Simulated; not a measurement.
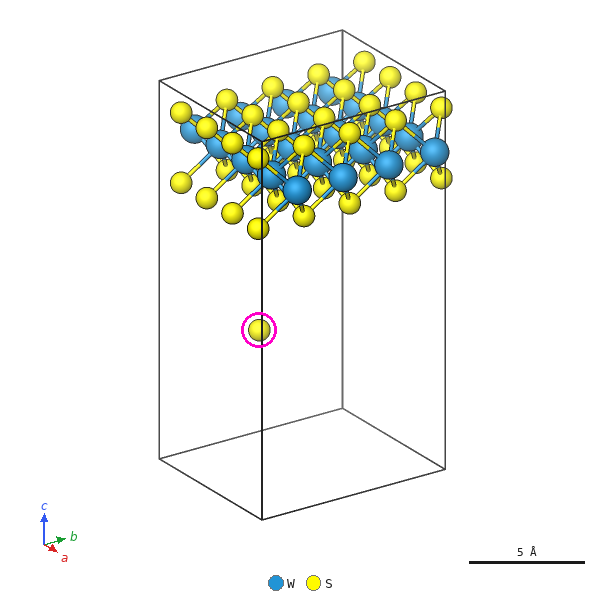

A ball-and-stick rendering, viewed slightly off an axis. Lines trace the edges of the supercell. The host is WS2, in a cell of 48 sites, and the cell is neutral. A ring marks the defect's site.

### How does this supercell depart from the perfect host?

An interstitial sulfur atom. It has no bonds drawn to it. Some metal-metal contacts may not be counted.

The atoms were relaxed in the host's cell with DFT PBE+D3(BJ), scalar-relativistic, plane waves, PAW.

The PBE+D3(BJ) relaxation behind this (49 atoms in its input) took 58 s on 4 threads of Arm Neoverse V2, with a peak memory of 2.3 GiB. The machine was shared, so the time is rough. The program was a development build.
